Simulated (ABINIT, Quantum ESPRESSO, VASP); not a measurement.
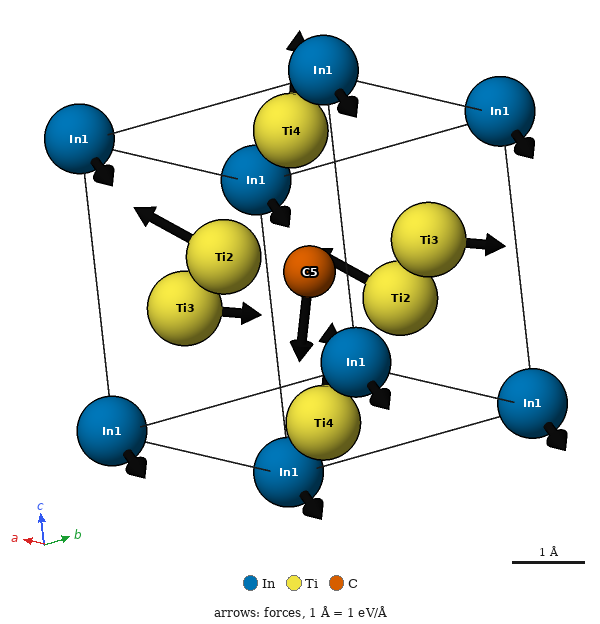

Ti3InC (5 atoms) with its atoms moved off their places at random, by some hundredths of an ångström. The arrows are the forces from ABINIT (JTH PAW PBE v2.0). The parent cell is a structure listed in the Materials Project. It needn't be the stable form of this composition.

```
In Ti C
1.0
     4.23556    0.00000    0.00000
     0.00000    4.23556    0.00000
     0.00000    0.00000    4.23556
In Ti C
1 3 1
Direct
  0.99771 0.99381 0.01388
  0.99149 0.51054 0.48932
  0.50464 0.00004 0.50156
  0.49853 0.49600 0.99411
  0.49696 0.50698 0.50931
```

The same cell was run in three programs or potential sets. Alike in all runs: functional PBE; k mesh 6 × 6 × 6 on the run's cell of 5 atoms; occupations fermi-dirac, width 0.05 eV; no spin polarisation; no spin-orbit coupling. The table gives the size of the force on four of the five atoms, with the net force on the cell removed; ΔE is the energy above the undisplaced cell in the same program.

| program | force on In1 (eV/Å) | force on Ti2 (eV/Å) | force on Ti4 (eV/Å) | force on C5 (eV/Å) | ΔE (meV/atom) |
| --- | --- | --- | --- | --- | --- |
| ABINIT (JTH PAW PBE v2.0) | 0.592 | 0.944 | 0.927 | 1.000 | 18.3 |
| Quantum ESPRESSO (SSSP 1.3 efficiency) | ? | ? | ? | ? | ? |
| VASP (PBE potentials, release 64 In_d, Ti_sv, C) | 0.591 | 0.939 | 0.921 | 0.990 | 18.0 |

Q: Estimate the row of Quantum ESPRESSO (SSSP 1.3 efficiency).

A: 0.594 eV/Å on In1, 0.943 eV/Å on Ti2, 0.919 eV/Å on Ti4 and 0.988 eV/Å on C5, and ΔE = 18.1 meV/atom. The medians of the other rows are 0.592, 0.941, 0.924, 0.995 eV/Å and 18.1 meV/atom.

Q: How well do the programs agree?

A: The force on C5, the largest, spans 0.988 to 1.000 eV/Å. Against the median force vectors, the rows deviate by 0.003 eV/Å rms as a rule, and ABINIT (JTH PAW PBE v2.0) most, by 0.008 eV/Å. With one functional throughout, the spread comes from potentials, basis sets and numerical settings. Deviations count direction as well as size.

Wall time of the runs with 5 atoms in the input: PBE single point in Quantum ESPRESSO (2 runs), 71 s to 5.4 min each on one thread of Arm Neoverse V2. Each time covers all that its run computed. The hosts were shared with other jobs. Quantum ESPRESSO was version 7.5.
